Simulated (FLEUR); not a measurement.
# Energy of TiNi along an even scaling of the cell

System: TiNi (P4/mmm, 2 atoms in the cell).
Method: Kohn-Sham DFT of a periodic cell, PBEsol, all-electron, spin-polarised (FLEUR MaX-R8.1 (later development tree)).

The 7 runs differ only in the geometry, by an even scaling of the cell at fixed fractional positions. The structure derives from a Materials Project entry.

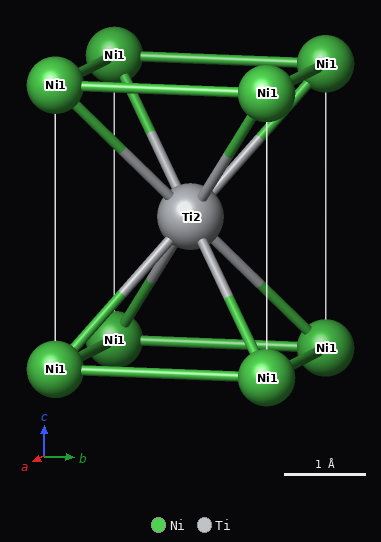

Figure 1. The structure of run 4 (ball-and-stick view of the cell of the calculation, seen slightly off an axis; atoms are numbered from 1 in the order of the input). An atom can appear more than once, as a periodic image.

## Input of run 4
```
<?xml version="1.0" encoding="UTF-8" standalone="no"?>
<fleurInput fleurInputVersion="0.39">
   <comment>
      TiNi                                                                                                
   </comment>
   <calculationSetup>
      <cutoffs Kmax="4.38" Gmax="13.6" GmaxXC="13.6" numbands="0"/>
      <scfLoop itmax="60" minDistance="0.00001" maxIterBroyd="15" imix="Anderson" alpha="0.05" precondParam="0.0" spinf="2.0" sdNocoIR="T"/>
      <coreElectrons ctail="T" frcor="F" kcrel="0" coretail_lmax="0"/>
      <xcFunctional name="PBEs" relativisticCorrections="F"/>
      <magnetism jspins="2"/>
      <soc l_soc="F" theta="0.0" phi="0.0" spav="F"/>
      <expertModes spex="0" secvar="F"/>
      <geometryOptimization l_f="T" forcealpha="1.0" forcemix="BFGS" epsdisp="0.0005" epsforce="0.0002"/>
      <ldaU l_linMix="F" mixParam="0.05" spinf="1.0"/>
   </calculationSetup>
   <cell>
      <bzIntegration valenceElectrons="30.0" mode="hist" fermiSmearingEnergy="0.00183747">
         <kPointListSelection listName="default-1"/>
         <!-- k-points included here -->
         <xi:include xmlns:xi="http://www.w3.org/2001/XInclude" href="kpts.xml"> </xi:include>
      </bzIntegration>
      <!-- symmetry operations included here -->
      <xi:include xmlns:xi="http://www.w3.org/2001/XInclude" href="sym.xml"> </xi:include>
      <bulkLattice scale="1.0">
         <bravaisMatrix>
            <row-1>    5.1699184008590535     0.0000000000000000     0.0000000000000000</row-1>
            <row-2>    0.0000000000000000     5.1699184008590535     0.0000000000000000</row-2>
            <row-3>    0.0000000000000000     0.0000000000000000     6.7678840399036853</row-3>
         </bravaisMatrix>
      </bulkLattice>
   </cell>
   <atomSpecies>
      <species name="Nickel (Ni1.000" element="Ni" atomicNumber="28">
         <mtSphere radius="2.24" gridPoints="763" logIncrement="0.016"/>
         <atomicCutoffs lmax="9" lnonsphr="9"/>
         <electronConfig flipSpins="F">
            <coreConfig>(1s1/2) (2s1/2) (2p1/2) (2p3/2)</coreConfig>
            <valenceConfig>(3s1/2) (3p1/2) (3p3/2) (4s1/2) (3d3/2) (3d5/2)</valenceConfig>
            <stateOccupation state="(3d3/2)" spinUp="1.6" spinDown="1.6"/>
            <stateOccupation state="(3d5/2)" spinUp="2.9" spinDown="1.9"/>
         </electronConfig>
         <energyParameters s="4" p="4" d="3" f="4"/>
         <lo type="SCLO" l="0" n="3" eDeriv="0"/>
         <lo type="SCLO" l="1" n="3" eDeriv="0"/>
         <lo type="SCLO" l="1" n="3" eDeriv="1"/>
         <lo type="SCLO" l="2" n="3" eDeriv="2"/>
         <lo type="SCLO" l="3" n="4" eDeriv="2"/>
      </species>
      <species name="Titanium (1.001" element="Ti" atomicNumber="22">
         <mtSphere radius="2.24" gridPoints="763" logIncrement="0.016"/>
         <atomicCutoffs lmax="9" lnonsphr="9"/>
         <electronConfig flipSpins="F">
            <coreConfig>(1s1/2) (2s1/2) (2p1/2) (2p3/2)</coreConfig>
            <valenceConfig>(3s1/2) (3p1/2) (3p3/2) (4s1/2) (3d3/2) (3d5/2)</valenceConfig>
            <stateOccupation state="(3d3/2)" spinUp="0.4" spinDown="0.4"/>
            <stateOccupation state="(3d5/2)" spinUp="1.1005" spinDown="0.0995"/>
         </electronConfig>
         <energyParameters s="4" p="4" d="3" f="4"/>
         <lo type="SCLO" l="0" n="3" eDeriv="0"/>
         <lo type="SCLO" l="1" n="3" eDeriv="0"/>
         <lo type="SCLO" l="1" n="3" eDeriv="1"/>
         <lo type="SCLO" l="2" n="3" eDeriv="2"/>
         <lo type="SCLO" l="3" n="4" eDeriv="2"/>
      </species>
   </atomSpecies>
   <atomGroups>
      <atomGroup species="Nickel (Ni1.000">
         <relPos label="                   1">.0000000000 .0000000000 .0000000000</relPos>
         <force calculate="T" relaxXYZ="TTT"/>
      </atomGroup>
      <atomGroup species="Titanium (1.001">
         <relPos label="                   2">1.000/2.000 1.000/2.000 1.000/2.000</relPos>
         <force calculate="T" relaxXYZ="TTT"/>
      </atomGroup>
   </atomGroups>
   <output dos="F" band="F" slice="F">
      <checks vchk="F" cdinf="F"/>
      <bandDOS minEnergy="-.5*Htr" maxEnergy="0.5*Htr" sigma="0.015" storeEVData="T"/>
      <vacuumDOS vacdos="F" integ="F" star="F" nstars="0" locx1="0.0" locy1="0.0" locx2="0.0" locy2="0.0" nstm="0" tworkf="0.0"/>
      <unfoldingBand unfoldBand="F" supercellX="1" supercellY="1" supercellZ="1"/>
      <plotting iplot="0" polar="F">
         <plot TwoD="T" vec1="  1.0  0.0  0.0" vec2="  0.0  1.0  0.0" vec3="  0.0  0.0  1.0" zero="  0.0  0.0  0.0" file="plot"/>
      </plotting>
      <chargeDensitySlicing numkpt="0" minEigenval="0.0" maxEigenval="0.0" nnne="0" pallst="F"/>
      <specialOutput eonly="F"/>
      <moessbauerParams electricFieldGradient="T" isomerShift="T" coreHyperfine="T" valenceHyperfine="T"/>
      <magneticCircularDichroism mcd="F" energyLo="-10.0" energyUp="0.0"/>
   </output>
  <!-- We include the file relax.xml here to enable relaxations (see documentation) -->
  <xi:include xmlns:xi="http://www.w3.org/2001/XInclude" href="relax.xml"> <xi:fallback/> </xi:include>
</fleurInput>
```

Command:
```bash
inpgen -f crystal.txt -profile fastHighL; fleur_MPI
```

Lattice vectors (Å) and fractional positions of run 4:
```
   2.735803    0.000000    0.000000
   0.000000    2.735803    0.000000
   0.000000    0.000000    3.581410
Ni  0.000000  0.000000  0.000000
Ti  0.500000  0.500000  0.500000
```

Run 5 has the same physical settings and fractional positions; its lattice vectors (Å) are:
```
   2.753921    0.000000    0.000000
   0.000000    2.753921    0.000000
   0.000000    0.000000    3.605129
```

## Results, with one run withheld

| run | volume per atom (Å³) | free energy per atom, from the lowest run given (meV) |
| --- | --- | --- |
| 1 | 12.599 | 3.62 |
| 2 | 12.867 | 0.00 |
| 3 | 13.135 | 2.53 |
| 4 | 13.403 | 10.50 |
| 5 | 13.671 | ? |
| 6 | 13.939 | 40.59 |
| 7 | 14.207 | 61.81 |

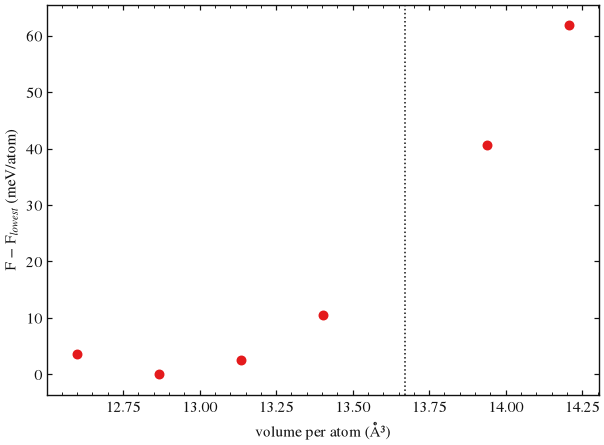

Figure 2. Free energy per atom of the runs given; the dotted line marks run 5.

Estimate the energy of run 5 from the others.

A cubic polynomial in V^(−2/3) (the Birch–Murnaghan form), fitted to the 6 runs given, misses them by at most 0.02 meV per atom. With x = V^(−2/3) − 0.17780 Å⁻², it reads F = 8.0972 − 3908 x + 4.7032e+05 x² + 3.5147e+05 x³ (meV per atom). At run 5 it gives 23.35 meV per atom, and the run itself gives 23.34. The fit has its minimum at 12.886 Å³ per atom, where V d²F/dV² gives 174 GPa. Cell shape and fractional positions are held, so this is the stiffness under even scaling; the relaxed bulk modulus wasn't computed.

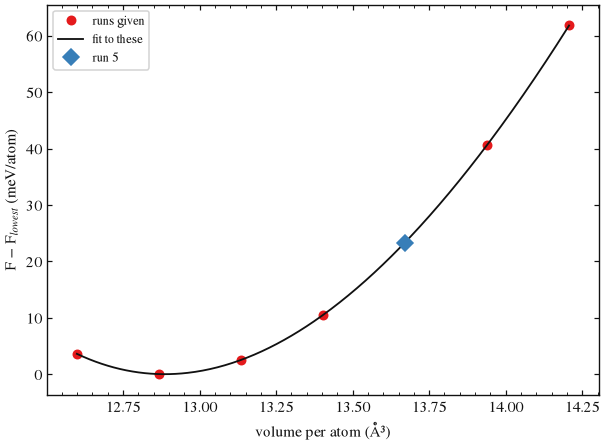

Figure 3. The fit and the withheld run.

## Output (run 5)
```
Welcome to FLEUR        (www.flapw.de)
      MaX-Release 8.1          (www.max-centre.eu)

 ========== k-point set info ==========
 Selected k-point list: default-1
 k-point list type: mesh
 10 x 10 x 8
 Number of k points: 105

 ------------Calculation Setup---------------------------
 Number of MPI-tasks      :            1
 Number of PE/node        :            1
 Number of OMP-threads    :            1
 Most efficient MPI parallelization for:
           1           3           5           7          15          21          35         105
 Additional eigenvalue parallelization possible
 Number of basis functions:          344
 Approximate size of matrices (H+S) per k-point:         0.002 GB
 --------------------------------------------------------

 Iteration:     1   Distance:      22.56506921 me/bohr^3

 Iteration:     2   Distance:      18.91447695 me/bohr^3

 Iteration:     3   Distance:      15.17465713 me/bohr^3

 Iteration:     4   Distance:      21.31595904 me/bohr^3

 Iteration:     5   Distance:       7.30662429 me/bohr^3

 Iteration:     6   Distance:       9.75788846 me/bohr^3

 Iteration:     7   Distance:      21.07280779 me/bohr^3

 Iteration:     8   Distance:      24.85344055 me/bohr^3

 Iteration:     9   Distance:       4.40452285 me/bohr^3

 Iteration:    10   Distance:       3.07827747 me/bohr^3

 Iteration:    11   Distance:       2.34697977 me/bohr^3

 Iteration:    12   Distance:       2.35683201 me/bohr^3

 Iteration:    13   Distance:       1.27411410 me/bohr^3

 Iteration:    14   Distance:       1.23383335 me/bohr^3

 Iteration:    15   Distance:       1.18537669 me/bohr^3

 Iteration:    16   Distance:       0.61486152 me/bohr^3

 Iteration:    17   Distance:       0.61114694 me/bohr^3

 Iteration:    18   Distance:       0.50176848 me/bohr^3

 Iteration:    19   Distance:       0.33135119 me/bohr^3

 Iteration:    20   Distance:       0.37548658 me/bohr^3

 Iteration:    21   Distance:       0.24692063 me/bohr^3

 Iteration:    22   Distance:       0.25503493 me/bohr^3

 Iteration:    23   Distance:       0.20687180 me/bohr^3

 Iteration:    24   Distance:       0.11189740 me/bohr^3

 Iteration:    25   Distance:       0.13623625 me/bohr^3

 Iteration:    26   Distance:       0.11602512 me/bohr^3

 Iteration:    27   Distance:       0.13230641 me/bohr^3

 Iteration:    28   Distance:       0.09234436 me/bohr^3

 Iteration:    29   Distance:       0.03062825 me/bohr^3

 Iteration:    30   Distance:       0.01677367 me/bohr^3

 Iteration:    31   Distance:       0.01610367 me/bohr^3

 Iteration:    32   Distance:       0.00606208 me/bohr^3

 Iteration:    33   Distance:       0.00272891 me/bohr^3

 Iteration:    34   Distance:       0.00202161 me/bohr^3

 Iteration:    35   Distance:       0.00070214 me/bohr^3

 Iteration:    36   Distance:       0.00056461 me/bohr^3

 Iteration:    37   Distance:       0.00044328 me/bohr^3

 Iteration:    38   Distance:       0.00053307 me/bohr^3

 Iteration:    39   Distance:       0.00023454 me/bohr^3

 Iteration:    40   Distance:       0.00023935 me/bohr^3

 Iteration:    41   Distance:       0.00010379 me/bohr^3

 Iteration:    42   Distance:       0.00004607 me/bohr^3

 Iteration:    43   Distance:       0.00001767 me/bohr^3

 Iteration:    44   Distance:       0.00000875 me/bohr^3

 ********************************************************************
 Run finished successfully
 Stop message:
   all done
 ********************************************************************
```

Wall time of the runs with 2 atoms in the input: PBEsol equation of state (6 runs), 4.5 to 7.1 min each; PBEsol single point, 15 min. They ran on one thread of Arm Neoverse V2. Each time covers all that its run computed. The hosts were shared with other jobs.
